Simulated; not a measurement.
# PbBrCl (Pnma): the equilibrium volume

Aim: the volume at which the pressure of PbBrCl (Pnma) vanishes.

Program: an electronic-structure code. Level of theory: DFT PBE, scalar-relativistic, plane waves, PAW. These are calculated values, not measurements.

1 further run of the same task is left out (set aside as unsound or not needed). Runs told in other sessions of the task aren't counted.

**1. The system as given**

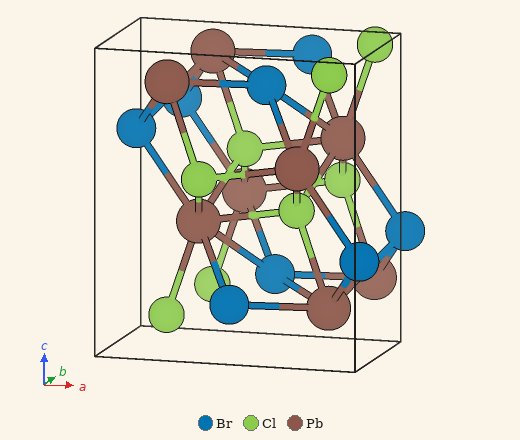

The starting structure, seen slightly off an axis (bromine blue, chlorine green, lead brown). 1×2×1 cells are drawn.

As a file:

```
CELL_PARAMETERS angstrom
7.24341 0.00000 0.00000
0.00000 4.21926 0.00000
0.00000 0.00000 8.38885
ATOMIC_POSITIONS crystal
Br 0.47278 0.25000 0.16739
Br 0.52722 0.75000 0.83261
Br 0.02722 0.75000 0.66739
Br 0.97278 0.25000 0.33261
Cl 0.85660 0.25000 0.93186
Cl 0.14340 0.75000 0.06814
Cl 0.64340 0.75000 0.43186
Cl 0.35660 0.25000 0.56814
Pb 0.73352 0.25000 0.62149
Pb 0.26648 0.75000 0.37851
Pb 0.76648 0.75000 0.12149
Pb 0.23352 0.25000 0.87851
```

**2. At the starting volume (PBE, 4×4×2 mesh)**

input.yaml

```yaml
crystal:
  lattice:
    - [7.2434074741, 0.0, 0.0]
    - [0.0, 4.2192618773, 0.0]
    - [0.0, 0.0, 8.3888488264]
  atoms:
    - { symbol: Br, position: [0.4727758739, 0.25, 0.1673935041] }
    - { symbol: Br, position: [0.5272241261, 0.75, 0.8326064959] }
    - { symbol: Br, position: [0.0272241261, 0.75, 0.6673935041] }
    - { symbol: Br, position: [0.9727758739, 0.25, 0.3326064959] }
    - { symbol: Cl, position: [0.8565988697, 0.25, 0.9318627443] }
    - { symbol: Cl, position: [0.1434011303, 0.75, 0.0681372557] }
    - { symbol: Cl, position: [0.6434011303, 0.75, 0.4318627443] }
    - { symbol: Cl, position: [0.3565988697, 0.25, 0.5681372557] }
    - { symbol: Pb, position: [0.7335196298, 0.25, 0.6214852072] }
    - { symbol: Pb, position: [0.2664803702, 0.75, 0.3785147928] }
    - { symbol: Pb, position: [0.7664803702, 0.75, 0.1214852072] }
    - { symbol: Pb, position: [0.2335196298, 0.25, 0.8785147928] }
basis:
  ecutwfc: 420
kpoints:
  mp_grid: { grid: [4, 4, 2] }
hamiltonian:
  xc: pbe
scf:
  occupations: { method: gaussian, width: 0.1 }
output:
  forces: true
  stress: true
  eigenvalues: true
```

Launch:

```
> dft run input.yaml --threads 8 --pin off --max-ram 14336MiB --backend cpu --events-out ev --progress --plain --runs-dir out
```

The program printed:

```text
Warning: RAYON_NUM_THREADS=8 ignored (pool sized by the plan → 8); use --threads N
Engine: dft, aarch64-unknown-linux-gnu
Pseudopotentials: kind: paw
Pseudopotential: Br, paw, valence charge 7, recommended cutoff 420 eV (normal), Br.paw
Pseudopotential: Cl, paw, valence charge 7, recommended cutoff 420 eV (normal), Cl.paw
Pseudopotential: Pb, paw, valence charge 14, recommended cutoff 420 eV (normal), Pb.paw
Functional definition: PBE
  parameter kappa = 0.804
  parameter beta = 0.06672455060314922
  exchange = pbe_x(kappa = kappa, mu = beta*pi^2/3)
  correlation = pbe_c(beta = beta)
Crystal: 12 atoms, lattice volume = 256.379 Å³
Basis set: ecut = 420 eV, 4975 PW (Γ), exchange–correlation on 100×60×120 points (8 copies of the dense FFT grid, shifted against one another)
Bands: 68, of which v1, the nominal top of the filled ones, is band 56 counted from 1 (55 counted from 0)
Symmetry: 8 space group operations
Space group: Pnma (ITA 62), of the structure as read, at distance tolerance 6.4e-5 Å
k-points: 18 of 32
Non-local potential: Br, projectors of the file, l = 0: 2, l = 1: 2, l = 2: 2
Non-local potential: Cl, projectors of the file, l = 0: 2, l = 1: 2, l = 2: 2
Non-local potential: Pb, projectors of the file, l = 0: 2, l = 1: 2, l = 2: 2, l = 3: 2
PAW form: soft (Blöchl's): semilocal exchange-correlation on the pseudo side does not see the compensation charge
PAW one-centre angular grid: Br, 110 points (default); XC on 64 Gauss nodes
PAW one-centre angular grid: Cl, 110 points (default); XC on 64 Gauss nodes
PAW one-centre angular grid: Pb, 590 points (default); XC on 64 Gauss nodes
Initial density: superposition of atomic densities (neutral atoms: chi_scale 0, normalization atom), corrected by the library's trained network
Initial wavefunctions: pseudopotential atomic-orbital guess
Functional: x = pbe(κ = 0.804, μ = 0.2195149727645171), c = pbe(β = 0.06672455060314922)
SCF iter   1: F=—  HF=-63084.636220 eV  |F-HF|=—  |Δ(HF+E_count)|=         —  Δρ=1.37e-3  dr2=6.32e-3  ethr=1.77e-3  ⟨swp⟩=11.7  Hψ=6503  notcnv=0
preconditioner: auto → Resta (q_TF=auto, 2.377 Å⁻¹)  ε∞=4.0  [insulator: Δε(μ)=3.222 eV  Ē_g=14.250 eV  σ=0.100 eV  W_gap=1.00  n_scr=60 (ndim 8)  ℏωp=24.5 eV  f_vac=0.000  D(μ)=0.00/eV (n_scr^D=0)  ε∞_Penn≈4.0]
SCF iter   2: F=—  HF=-63084.639449 eV  |F-HF|=—  |Δ(HF+E_count)|=   3.23e-3  Δρ=7.43e-4  dr2=1.54e-3  ethr=5.64e-6  ⟨swp⟩=3.1  Hψ=2685  notcnv=0
SCF iter   3: F=—  HF=-63084.639776 eV  |F-HF|=—  |Δ(HF+E_count)|=   3.27e-4  Δρ=2.39e-4  dr2=1.10e-4  ethr=1.37e-6  ⟨swp⟩=2.3  Hψ=2054  notcnv=0
automatic band count: iteration 3 solves 65 bands in place of 68: the levels show a gap, and the empty bands left out lie too high to hold charge; the band table lists the bands solved (type scf.n_extra_bands for more)
SCF iter   4: F=—  HF=-63084.639813 eV  |F-HF|=—  |Δ(HF+E_count)|=   3.68e-5  Δρ=7.39e-5  dr2=1.19e-5  ethr=9.81e-8  ⟨swp⟩=2.1  Hψ=1671  notcnv=0
SCF iter   5: F=—  HF=-63084.639616 eV  |F-HF|=—  |Δ(HF+E_count)|=   1.97e-4  Δρ=1.44e-5  dr2=4.41e-7  ethr=1.06e-8  ⟨swp⟩=2.1  Hψ=1859  notcnv=0
SCF iter   6: F=-63084.639616 eV  HF=-63084.639616 eV  |F-HF|=5.44e-9  |Δ(HF+E_count)|=   5.09e-7  Δρ=3.28e-6  dr2=3.82e-8  ethr=8.93e-11  ⟨swp⟩=10.6  Hψ=5768  notcnv=0
SCF 1 converged in 6 iterations: F = -63084.639616 eV  dr2 = 3.82e-8
SCF converged after 6 iterations
Free energy (F): -63084.639616 eV
Harris-Foulkes:  -63084.639616 eV  (|F-HF|=5.44e-9)
Internal energy: -63084.639616 eV  (E = F + TS)
E sigma→0 (E₀):  -63084.639616 eV
Fermi energy:    10.470238 eV
--- Per-component energies (eV) ---
  E_band       = -43.406626
  E_kinetic    = 2366.082928
  E_local      = -5430.090501  (includes V_loc(G=0)·N_el)
  E_nonlocal   = 1800.372746
  E_hartree    = 2014.318559
  E_xc         = -2390.555432
  E_vxc        = -1459.222620  (∫ρ·V_xc dr)
  E_paw        = -53233.048150  (= ΣΔE_a)
  E_vpaw       = -1349.181356  (= ΣTr[D̂ρ^β])
  E_aug_tail   = 0.000556  (compensation charges beyond the density's cutoff)
  E_ewald      = -8211.720323
  E_smearing   = -0.000000  (= −TS)
  E_closure    = 0.000000  (closes the sum)
  Σ components = -63084.639616   (vs F -63084.639616, Δ=0.00e0)
--- Forces (eV/Å), atoms counted from 1 ---
  atom   1  Br    -0.07595445     0.00000000     0.20867068
  atom   2  Br     0.07595445     0.00000000    -0.20867068
  atom   3  Br     0.07595445     0.00000000     0.20867068
  atom   4  Br    -0.07595445     0.00000000    -0.20867068
  atom   5  Cl    -0.03842667    -0.00000000     0.09942861
  atom   6  Cl     0.03842667     0.00000000    -0.09942861
  atom   7  Cl     0.03842667     0.00000000     0.09942861
  atom   8  Cl    -0.03842667    -0.00000000    -0.09942861
  atom   9  Pb     0.25994462     0.00000000     0.17433798
  atom  10  Pb    -0.25994462    -0.00000000    -0.17433798
  atom  11  Pb    -0.25994462    -0.00000000     0.17433798
  atom  12  Pb     0.25994462     0.00000000    -0.17433798
  max |Σ_I F_I| component: 2.78e-17 eV/Å
--- Stress (GPa, compression-positive) ---
       19.508554       0.000000       0.000000
        0.000000      19.659410       0.000000
        0.000000       0.000000      21.894634
  P = ⅓ Tr σ = 20.3542 GPa (203.542 kbar)
--- Band table (eV; the first three rows and the last of 18) ---
  k-point 0: bands = ["-7.2690", "-7.2333", "-7.1466", "-7.1074", "-6.9528", "-6.8855", "-6.8837", "-6.8724", "-6.8677", "-6.8671", "-6.8595", "-6.8576", "-6.8555", "-6.8486", "-6.8337", "-6.8303", "-6.8170", "-6.8114", "-6.8099", "-6.8037", "-6.7893", "-6.1742", "-5.6939", "-5.4343", "-5.3410", "-4.9244", "-4.8397", "-4.8171", "0.7163", "0.8840", "1.1293", "3.8367", "4.2631", "4.2861", "4.7209", "4.8496", "5.0909", "5.3230", "5.6408", "5.8111", "6.0587", "6.1796", "6.7485", "6.8259", "7.0280", "7.0821", "7.1123", "7.1356", "7.2842", "7.3518", "7.4032", "7.4253", "7.9922", "8.0612", "8.2520", "8.5316", "12.2930", "12.5414", "12.9744", "13.0736", "13.0933", "13.4081", "13.4151", "13.6689", "14.3561"]
  k-point 1: bands = ["-7.1905", "-7.1905", "-7.1550", "-7.1550", "-6.9193", "-6.9193", "-6.8744", "-6.8744", "-6.8613", "-6.8613", "-6.8607", "-6.8607", "-6.8513", "-6.8513", "-6.8440", "-6.8440", "-6.8258", "-6.8258", "-6.8065", "-6.8065", "-6.5993", "-6.5993", "-5.4787", "-5.4787", "-5.1879", "-5.1879", "-4.7491", "-4.7491", "0.6582", "0.6582", "2.2911", "2.2911", "4.5713", "4.5713", "4.6680", "4.6680", "5.1487", "5.1487", "5.5922", "5.5922", "6.2146", "6.2146", "6.7505", "6.7505", "6.8663", "6.8663", "7.4268", "7.4268", "7.4622", "7.4622", "7.4923", "7.4923", "8.2070", "8.2070", "8.4421", "8.4421", "12.2361", "12.2361", "12.6166", "12.6166", "13.2707", "13.2707", "14.0671", "14.0671", "14.6067"]
  k-point 2: bands = ["-7.2549", "-7.2450", "-7.1925", "-7.1921", "-6.9841", "-6.9223", "-6.9105", "-6.8752", "-6.8642", "-6.8525", "-6.8517", "-6.8466", "-6.8385", "-6.8374", "-6.8367", "-6.8342", "-6.8332", "-6.8264", "-6.8170", "-6.8092", "-6.5749", "-5.8882", "-5.4486", "-5.3105", "-5.1970", "-5.0458", "-4.8688", "-4.7694", "0.4901", "1.0031", "1.0257", "2.5748", "4.0247", "4.0688", "4.1138", "4.4380", "4.6684", "4.8864", "5.2227", "5.5665", "5.8292", "6.5155", "6.6581", "6.6813", "6.7757", "6.9810", "7.4168", "7.4373", "7.5500", "7.6515", "7.6956", "7.7537", "7.9101", "8.1882", "8.4302", "8.4860", "12.8376", "13.0048", "13.0557", "13.2973", "13.7977", "13.8724", "13.9121", "14.0550", "14.1755"]
  k-point 17: bands = ["-7.2703", "-7.2703", "-7.2703", "-7.2703", "-6.9537", "-6.9537", "-6.9537", "-6.9537", "-6.8486", "-6.8486", "-6.8486", "-6.8486", "-6.8284", "-6.8284", "-6.8284", "-6.8284", "-6.8065", "-6.8065", "-6.8065", "-6.8065", "-5.6105", "-5.6105", "-5.6105", "-5.6105", "-4.9599", "-4.9599", "-4.9599", "-4.9599", "0.9573", "0.9573", "0.9573", "0.9573", "4.1246", "4.1246", "4.1246", "4.1246", "5.0825", "5.0825", "5.0825", "5.0825", "5.6419", "5.6419", "5.6419", "5.6419", "7.3381", "7.3381", "7.3381", "7.3381", "7.5275", "7.5275", "7.5275", "7.5275", "8.3893", "8.3893", "8.3893", "8.3893", "13.2235", "13.2235", "13.2235", "13.2235", "14.1737", "14.1737", "14.1737", "14.1737", "15.2210"]
```

It took 3.4 s on 8 threads of Arm Neoverse V1, shared host; peak memory 1.2 GiB.

In short: volume 21.365 Å³/atom, pressure 20.35 GPa, mesh gap 3.22 eV.

[end of part 1 of 3]
